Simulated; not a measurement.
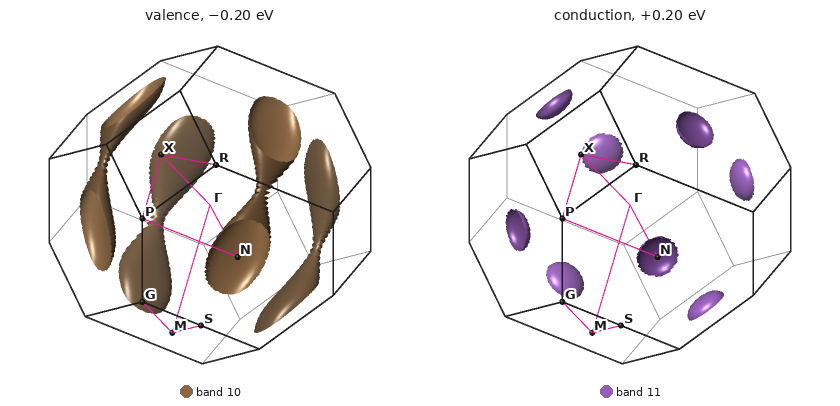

TlF in space group I4/mmm: constant-energy surfaces at both band edges (energies from each edge).

Method: DFT PBE, scalar-relativistic, plane waves, PAW; levels and slopes on a dense k mesh at the converged density. No spin polarisation. Mesh 24×24×24, interpolated with the band slopes. Cell and positions as given, without relaxation.

Masses come from a second pass at points close to the extrema; at the energies drawn a band may no longer be parabolic.

What kind of gap has this crystal, and what size does the calculation give?

The gap is direct, 2.04 eV at this level of theory (semilocal functionals give gaps that are too small, and can reorder valleys that lie close).

Give the valleys and their effective masses.

Valence band (extrema up to 0.20 eV from the edge): four equivalent maxima at N, principal masses 0.21, 0.96 and 2.36 mₑ. Band 10 forms the valence edge.
Conduction band (extrema up to 0.20 eV from the edge): four equivalent minima at N, principal masses 0.16, 0.49 and 0.52 mₑ. Band 11 forms the conduction edge.

Spin-orbit coupling, left out here, can change the gap, its kind, the place of the band edges and the masses, since the compound holds Tl.

The run (self-consistency and the dense mesh) took 32 s on 1 thread of Arm Neoverse V2, with other jobs on the host, peak memory 0.6 GiB.
